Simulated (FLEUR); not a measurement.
## PbTe: 5 runs along one coordinate

System: PbTe (Pm-3m, 2 atoms in the cell).
Method: Kohn-Sham DFT of a periodic cell, SCAN, all-electron, no spin polarisation (FLEUR MaX-R8.1 (later development tree)).

The 5 runs differ only in the geometry, by an even scaling of the cell at fixed fractional positions. The structure derives from a Materials Project entry.

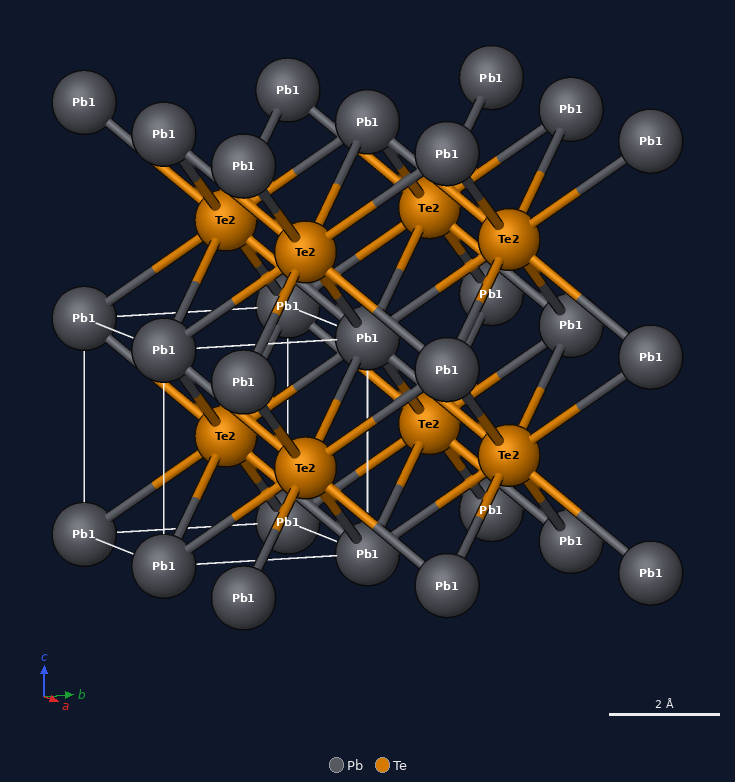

Figure 1. The structure of run 3 (ball-and-stick view of the cell of the calculation, repeated 2 × 2 × 2, seen slightly off an axis; atoms are numbered from 1 in the order of the input).

**Input of run 3**
```
<?xml version="1.0" encoding="UTF-8" standalone="no"?>
<fleurInput fleurInputVersion="0.39">
   <comment>
      TePb                                                                                                
   </comment>
   <calculationSetup>
      <cutoffs Kmax="4.1" Gmax="12.7" GmaxXC="12.7" numbands="0"/>
      <scfLoop itmax="60" minDistance="0.00001" maxIterBroyd="15" imix="Anderson" alpha="0.05" precondParam="0.0" spinf="2.0" sdNocoIR="T"/>
      <coreElectrons ctail="F" frcor="F" kcrel="0" coretail_lmax="0"/>
      <xcFunctional name="LibXC" relativisticCorrections="F">
         <LibXCName exchange="mgga_x_scan" correlation="mgga_c_scan"/>
         <AuxGGA exchange="117" correlation="130"/>
      </xcFunctional>
      <magnetism jspins="1"/>
      <soc l_soc="F" theta="0.0" phi="0.0" spav="F"/>
      <expertModes spex="0" secvar="F"/>
      <geometryOptimization l_f="F" forcealpha="1.0" forcemix="BFGS" epsdisp="0.00001" epsforce="0.00001"/>
      <ldaU l_linMix="F" mixParam="0.05" spinf="1.0"/>
   </calculationSetup>
   <cell>
      <bzIntegration valenceElectrons="42.0" mode="hist" fermiSmearingEnergy="0.00183747">
         <kPointListSelection listName="default-1"/>
         <!-- k-points included here -->
         <xi:include xmlns:xi="http://www.w3.org/2001/XInclude" href="kpts.xml"> </xi:include>
      </bzIntegration>
      <!-- symmetry operations included here -->
      <xi:include xmlns:xi="http://www.w3.org/2001/XInclude" href="sym.xml"> </xi:include>
      <bulkLattice scale="1.0">
         <bravaisMatrix>
            <row-1>    7.5632263020469592     0.0000000000000000     0.0000000000000000</row-1>
            <row-2>    0.0000000000000000     7.5632263020469592     0.0000000000000000</row-2>
            <row-3>    0.0000000000000000     0.0000000000000000     7.5632263020469592</row-3>
         </bravaisMatrix>
      </bulkLattice>
   </cell>
   <atomSpecies>
      <species name="Lead (Pb)" element="Pb" atomicNumber="82">
         <mtSphere radius="2.66" gridPoints="879" logIncrement="0.015"/>
         <atomicCutoffs lmax="11" lnonsphr="8"/>
         <electronConfig flipSpins="F">
            <coreConfig>(1s1/2) (2s1/2) (2p1/2) (2p3/2) (3s1/2) (3p1/2) (3p3/2) (4s1/2) (3d3/2) (3d5/2) (4p1/2) (4p3/2) (4d3/2) (4d5/2) (4f5/2) (4f7/2) (5s1/2)</coreConfig>
            <valenceConfig>(5p1/2) (5p3/2) (6s1/2) (5d3/2) (5d5/2) (6p1/2) (6p3/2)</valenceConfig>
            <stateOccupation state="(6p1/2)" spinUp="0.333333" spinDown="0.333333"/>
            <stateOccupation state="(6p3/2)" spinUp="0.666667" spinDown="0.666667"/>
         </electronConfig>
         <energyParameters s="6" p="6" d="5" f="5"/>
         <lo type="SCLO" l="1" n="5" eDeriv="0"/>
         <lo type="SCLO" l="1" n="5" eDeriv="1"/>
         <lo type="SCLO" l="0" n="6" eDeriv="2"/>
         <lo type="SCLO" l="2" n="5" eDeriv="2"/>
         <lo type="SCLO" l="3" n="5" eDeriv="2"/>
      </species>
      <species name="Tellurium (Te)" element="Te" atomicNumber="52">
         <mtSphere radius="2.66" gridPoints="879" logIncrement="0.015"/>
         <atomicCutoffs lmax="11" lnonsphr="8"/>
         <electronConfig flipSpins="F">
            <coreConfig>(1s1/2) (2s1/2) (2p1/2) (2p3/2) (3s1/2) (3p1/2) (3p3/2) (4s1/2) (3d3/2) (3d5/2)</coreConfig>
            <valenceConfig>(4p1/2) (4p3/2) (5s1/2) (4d3/2) (4d5/2) (5p1/2) (5p3/2)</valenceConfig>
            <stateOccupation state="(5p1/2)" spinUp="0.666667" spinDown="0.666667"/>
            <stateOccupation state="(5p3/2)" spinUp="1.333333" spinDown="1.333333"/>
         </electronConfig>
         <energyParameters s="5" p="5" d="5" f="4"/>
         <lo type="SCLO" l="1" n="4" eDeriv="0"/>
         <lo type="SCLO" l="1" n="4" eDeriv="1"/>
         <lo type="SCLO" l="2" n="4" eDeriv="0"/>
         <lo type="SCLO" l="2" n="4" eDeriv="1"/>
         <lo type="SCLO" l="0" n="5" eDeriv="2"/>
         <lo type="SCLO" l="3" n="4" eDeriv="2"/>
      </species>
   </atomSpecies>
   <atomGroups>
      <atomGroup species="Lead (Pb)">
         <relPos label="                   1">.0000000000 .0000000000 .0000000000</relPos>
         <force calculate="T" relaxXYZ="TTT"/>
      </atomGroup>
      <atomGroup species="Tellurium (Te)">
         <relPos label="                   2">1.000/2.000 1.000/2.000 1.000/2.000</relPos>
         <force calculate="T" relaxXYZ="TTT"/>
      </atomGroup>
   </atomGroups>
   <output dos="F" band="F" slice="F">
      <checks vchk="F" cdinf="F"/>
      <bandDOS minEnergy="-.5*Htr" maxEnergy="0.5*Htr" sigma="0.015" storeEVData="T"/>
      <vacuumDOS vacdos="F" integ="F" star="F" nstars="0" locx1="0.0" locy1="0.0" locx2="0.0" locy2="0.0" nstm="0" tworkf="0.0"/>
      <unfoldingBand unfoldBand="F" supercellX="1" supercellY="1" supercellZ="1"/>
      <plotting iplot="0" polar="F">
         <plot TwoD="T" vec1="  1.0  0.0  0.0" vec2="  0.0  1.0  0.0" vec3="  0.0  0.0  1.0" zero="  0.0  0.0  0.0" file="plot"/>
      </plotting>
      <chargeDensitySlicing numkpt="0" minEigenval="0.0" maxEigenval="0.0" nnne="0" pallst="F"/>
      <specialOutput eonly="F"/>
      <moessbauerParams electricFieldGradient="T" isomerShift="T" coreHyperfine="T" valenceHyperfine="T"/>
      <magneticCircularDichroism mcd="F" energyLo="-10.0" energyUp="0.0"/>
   </output>
  <!-- We include the file relax.xml here to enable relaxations (see documentation) -->
  <xi:include xmlns:xi="http://www.w3.org/2001/XInclude" href="relax.xml"> <xi:fallback/> </xi:include>
</fleurInput>
```

Run 4 has the same physical settings and fractional positions; its lattice vectors (Å) are:
```
   4.054955    0.000000    0.000000
   0.000000    4.054955    0.000000
   0.000000    0.000000    4.054955
```

**Results, with one run withheld**

| run | volume per atom (Å³) | free energy per atom, from the lowest run given (meV) |
| --- | --- | --- |
| 1 | 30.132 | 5.53 |
| 2 | 30.773 | 0.00 |
| 3 | 32.055 | 0.61 |
| 4 | 33.337 | ? |
| 5 | 33.978 | 24.73 |

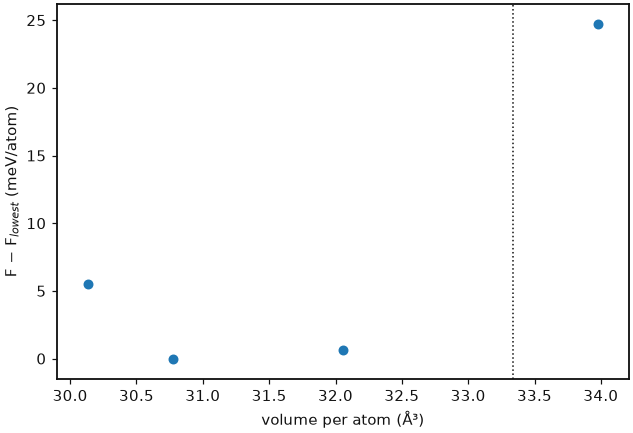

Figure 2. Free energy per atom of the runs given; the dotted line marks run 4.

Fit the runs given and predict run 4.

A quadratic polynomial in V^(−2/3) (the Birch–Murnaghan form), fitted to the 4 runs given, misses them by at most 0.05 meV per atom. With x = V^(−2/3) − 0.09988 Å⁻², it reads F = −1.0257 − 1309.7 x + 9.5358e+05 x² (meV per atom). At run 4 it gives 13.97 meV per atom, and the run itself gives 13.97. The fit has its minimum at 31.356 Å³ per atom, where V d²F/dV² gives 43.8 GPa: the bulk modulus at this level, since symmetry fixes the shape and the positions.

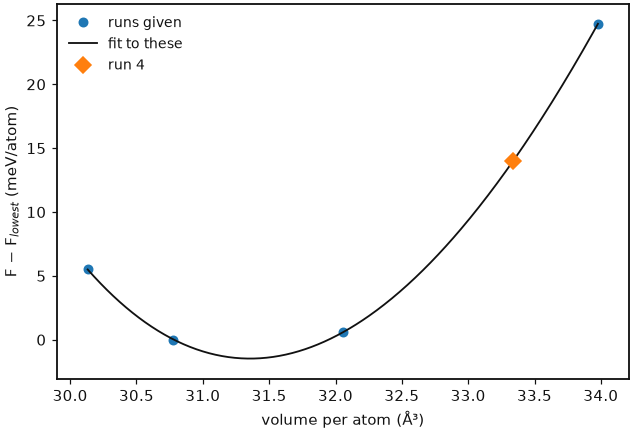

Figure 3. The fit and the withheld run.

**End of the output (run 4)**
```
[...]
The functional 'Perdew, Burke & Ernzerhof' is a correlation functional, it belongs to the 'GGA' family and is defined in the reference(s):
[1] J. P. Perdew, K. Burke, and M. Ernzerhof.,  Phys. Rev. Lett. 77, 3865 (1996)
[2] J. P. Perdew, K. Burke, and M. Ernzerhof.,  Phys. Rev. Lett. 78, 1396 (1997)
 Using same functional for VXC and EXC

 Iteration:    19   Distance:       0.00015288 me/bohr^3
The functional 'Hammer, Hansen, and Norskov' is an exchange functional, it belongs to the 'GGA' family and is defined in the reference(s):
[1] B. Hammer, L. B. Hansen, and J. K. Nørskov.,  Phys. Rev. B 59, 7413 (1999)
The functional 'Perdew, Burke & Ernzerhof' is a correlation functional, it belongs to the 'GGA' family and is defined in the reference(s):
[1] J. P. Perdew, K. Burke, and M. Ernzerhof.,  Phys. Rev. Lett. 77, 3865 (1996)
[2] J. P. Perdew, K. Burke, and M. Ernzerhof.,  Phys. Rev. Lett. 78, 1396 (1997)
 Using same functional for VXC and EXC

 Iteration:    20   Distance:       0.00004704 me/bohr^3
The functional 'Hammer, Hansen, and Norskov' is an exchange functional, it belongs to the 'GGA' family and is defined in the reference(s):
[1] B. Hammer, L. B. Hansen, and J. K. Nørskov.,  Phys. Rev. B 59, 7413 (1999)
The functional 'Perdew, Burke & Ernzerhof' is a correlation functional, it belongs to the 'GGA' family and is defined in the reference(s):
[1] J. P. Perdew, K. Burke, and M. Ernzerhof.,  Phys. Rev. Lett. 77, 3865 (1996)
[2] J. P. Perdew, K. Burke, and M. Ernzerhof.,  Phys. Rev. Lett. 78, 1396 (1997)
 Using same functional for VXC and EXC

 Iteration:    21   Distance:       0.00008039 me/bohr^3
The functional 'Hammer, Hansen, and Norskov' is an exchange functional, it belongs to the 'GGA' family and is defined in the reference(s):
[1] B. Hammer, L. B. Hansen, and J. K. Nørskov.,  Phys. Rev. B 59, 7413 (1999)
The functional 'Perdew, Burke & Ernzerhof' is a correlation functional, it belongs to the 'GGA' family and is defined in the reference(s):
[1] J. P. Perdew, K. Burke, and M. Ernzerhof.,  Phys. Rev. Lett. 77, 3865 (1996)
[2] J. P. Perdew, K. Burke, and M. Ernzerhof.,  Phys. Rev. Lett. 78, 1396 (1997)
 Using same functional for VXC and EXC

 Iteration:    22   Distance:       0.00000974 me/bohr^3

 ********************************************************************
 Run finished successfully
 Stop message:
   all done
 ********************************************************************
```

Notes: Spin–orbit coupling is left out, which matters for Pb.

Wall time of the runs with 2 atoms in the input: SCAN equation of state (4 runs), 79 to 85 s each; SCAN band structure, 91 s. They ran on one thread of Arm Neoverse V1. Launch command of the longest: `inpgen -f crystal.txt -profile fastHighL; fleur_MPI; fleur_MPI (bands)`. The times give a sense of scale, and aren't a controlled comparison. The hosts were shared with other jobs.
